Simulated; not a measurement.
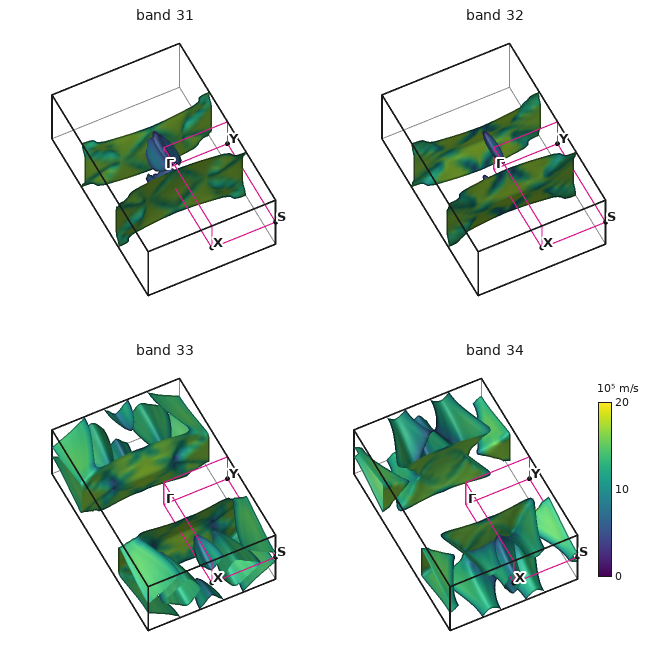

Fermi surface of Te (space group Pmc2_1, No. 26) (the four sheets of greatest area among six bands), coloured by the Fermi speed.

Method: DFT PBE, scalar-relativistic, plane waves, PAW; levels and slopes on a dense k mesh at the converged density. No spin polarisation. k mesh for the levels: 30×20×12. The geometry was not relaxed. The cell comes from a database of computed structures, not from a measurement.

### How fast are the electrons on each sheet?

Band 31: 4.8 to 17 × 10⁵ m/s over most of the sheet, 11 × 10⁵ m/s on average over states. Band 32: 6.2 to 17 × 10⁵ m/s over most of the sheet, 13 × 10⁵ m/s on average over states. Band 33: 8.1 to 17 × 10⁵ m/s over most of the sheet, 13 × 10⁵ m/s on average over states. Band 34: 7.2 to 16 × 10⁵ m/s over most of the sheet, 12 × 10⁵ m/s on average over states.

Spin-orbit coupling is left out; with Te it can split, shift or remove sheets.

Timing: the run behind this (4 atoms in its input) took 8.4 min of wall time on one thread of Arm Neoverse V2, with a peak memory of 2.6 GiB. The host was shared with other jobs. The program was a development build.
